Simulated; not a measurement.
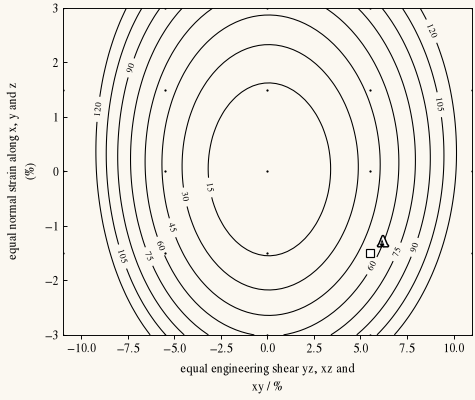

AlGaN2 (P-4m2, No. 115; 4 atoms in the cell). 
- The energy is mapped over two homogeneous strains (x along [1 0 0], y along [0 1 0], z along [0 0 1] of the conventional cell).
- First axis: equal engineering shear yz, xz and xy. Second axis: equal normal strain along x, y and z.
- Relaxed at each point: the atoms inside the fixed cell.
- The scan uses a 5 × 5 grid.
- Points are written as (first, second).
- Energies: meV/atom, counted from the lowest grid point.
- The calculation used an electronic-structure code, DFT PBEsol, scalar-relativistic, plane waves, PAW. Settings: cutoff 520 eV, k-mesh 8×8×6 in the order of the run's cell vectors, gaussian smearing 0.05 eV, no spin polarisation.

The picture shows contour lines labelled in meV/atom (none above 120), dots at the grid points, the point A. Between grid points the surface is interpolated.

**Which way does the force act at A, and how strong is it?**

A, at (5.5 %, −1.5 %), is not a stationary point. The computed force is 14 meV/atom for each 1 % towards smaller values of the first coordinate and 20 meV/atom for each 1 % towards larger values of the second coordinate.

PAW datasets: the set soft_1.

The run behind this (4 atoms in its input) needed 19 min of wall time on one thread of Arm Neoverse V2. Launch command: `dft run input.yaml --threads 1 --pin off --max-ram 2048MiB --backend cpu --events-out ev --progress --plain --runs-dir out`. The host was shared, so the time is rough. The program was a development build.
